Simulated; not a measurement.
## ScAg$_{2}$ (space group I4/mmm, No. 139): the states at the Fermi level

Input

```yaml
crystal:
  lattice:
    - [-1.7691292, 1.7691292, 4.46320915]
    - [1.7691292, -1.7691292, 4.46320915]
    - [1.7691292, 1.7691292, -4.46320915]
  atoms:
    - { symbol: Sc, position: [0.0, 0.0, 0.0] }
    - { symbol: Ag, position: [0.66664281, 0.66664281, 0.0] }
    - { symbol: Ag, position: [0.33335719, 0.33335719, 0.0] }
basis:
  ecutwfc: 420
kpoints:
  mp_grid: { grid: [16, 16, 16] }
hamiltonian:
  xc: lda
scf:
  occupations: { method: gaussian, width: 0.05 }
output:
  forces: true
  eigenvalues: true
  eigenstates:
    nscf_kmesh: { grid: [24, 24, 24] }
    top_band: c6
    de_dk: true
    localisation: true
  stress: true
checkpoint:
  write: ck
  compress: false
  write_wavefunctions: false
  write_every: 100000
```

Command:

```sh
dft run input.yaml --threads 1 --pin off --max-ram 3072MiB --backend cpu --events-out ev --progress --plain --runs-dir out
```

Computed with DFT LDA, scalar-relativistic, plane waves, PAW; levels and slopes on a dense k mesh at the converged density. No spin polarisation. k mesh for the levels: 24×24×24. Unrelaxed database geometry (residual pressure −7 GPa). The cell comes from a database of computed structures, not from a measurement.

Part 1: The sheets

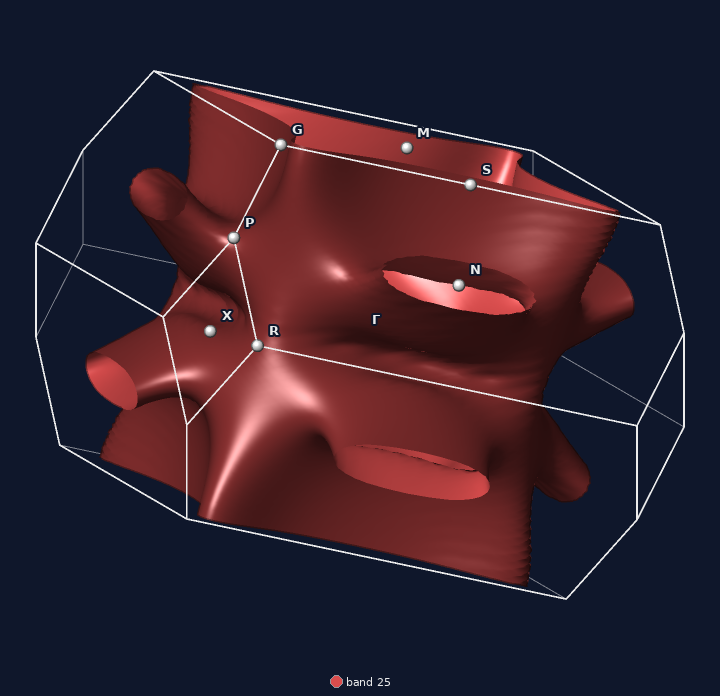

Computed Fermi surface of this crystal. One band crosses. The brighter face of a sheet looks towards empty states.

Question: Describe the Fermi surface sheet by sheet.

Answer: One band crosses the Fermi level; this is a three-dimensional metal.

Band 25: a multiply connected open sheet, with filled and empty regions both running through the repeated zones in all directions (the band is filled at X and P and empty at Γ, M and N).

Question: What does the calculation give for N(E_F) and the Drude plasma frequency?

Answer: The density of states at the Fermi level is 1.2 states/eV per primitive cell. The intraband plasma frequencies along the cartesian axes x, y and z of the cell as given are 4.2, 4.2 and 3.9 eV.

Part 2: Cuts and bands

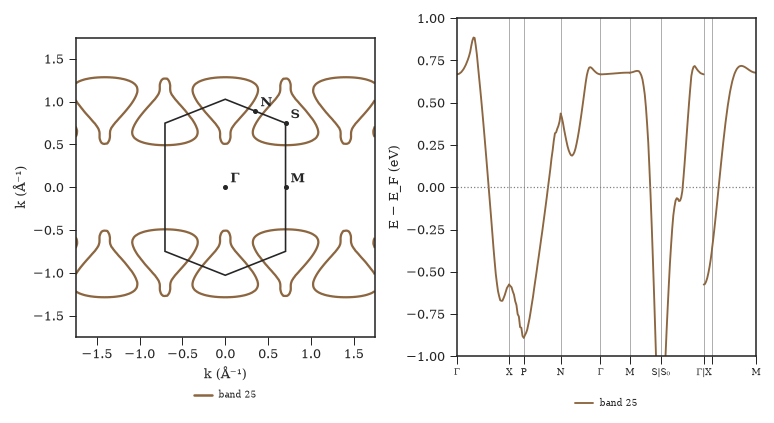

This crystal: cut through the Fermi surface in the plane through Γ, M and N, and the bands that cross the Fermi level.

Question: For each band, read its level at the labelled points (eV from the Fermi level).

Answer:
```tsv
band	Γ	M	X	P	N
band 25	+0.67	+0.68	−0.58	−0.89	+0.43
```

Negative values are filled states.

Part 3: Speeds

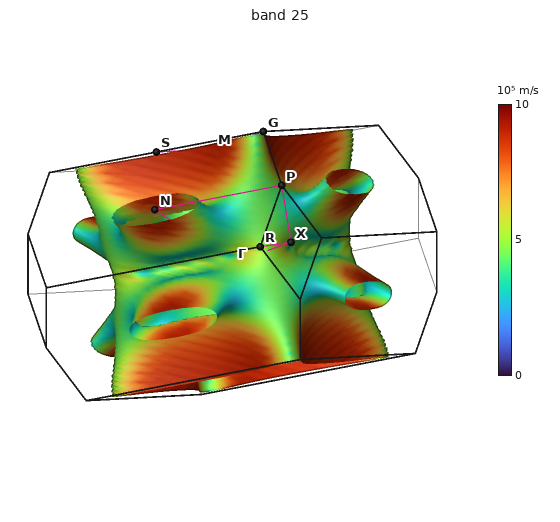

Fermi surface of this crystal, coloured by the Fermi speed.

Question: Give the range and mean of the Fermi speed for each band.

Answer: Band 25: 3.2 to 9.1 × 10⁵ m/s over most of the sheet, 5.3 × 10⁵ m/s on average over states.

Spin-orbit coupling is left out; with Ag it can split, shift or remove sheets. The mesh is coarse (steps of 0.10 Å⁻¹). Necks and pockets thinner than about two mesh steps aren't resolved, so separate pockets may in truth be joined.

Time for the whole run: 78 s on 1 thread of Arm Neoverse V2 (shared host), peak memory 1 GiB.
